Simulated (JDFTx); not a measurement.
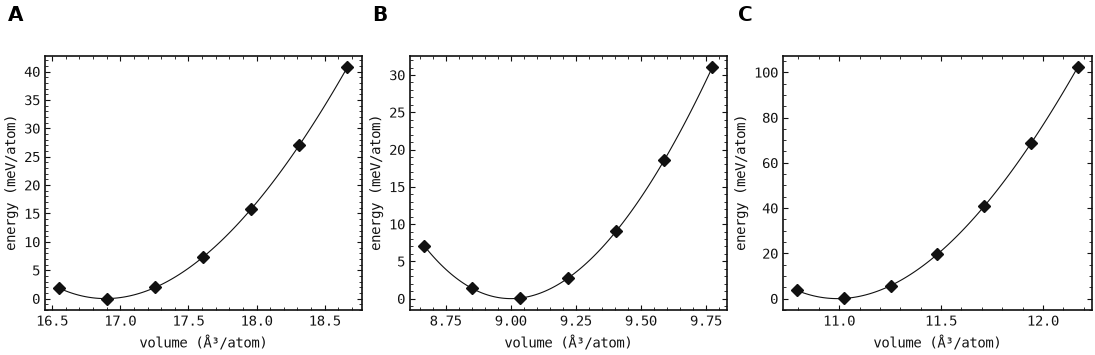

Each panel shows the energy against volume for one of these solids: HfN, Fm-3m (No. 225); MgO, Fm-3m (No. 225); MgS, Fm-3m (No. 225).

Computed with JDFTx 1.7.0 (patched build): plane-wave DFT, no spin polarisation; energies at scaled volumes of the given cell, shape and fractions fixed, counted from the fit's minimum, third-order Birch-Murnaghan fit. Level: LDA.

### Which panel belongs to which solid?

A is MgS (energy from 0.00 meV/atom to 40.77 meV/atom, V0 16.89 Å³/atom, B0 83.1 GPa); B is MgO (energy from 0.08 meV/atom to 31.04 meV/atom, V0 9.001 Å³/atom, B0 172 GPa); C is HfN (energy from 0 meV/atom to 102 meV/atom, V0 10.99 Å³/atom, B0 311 GPa).
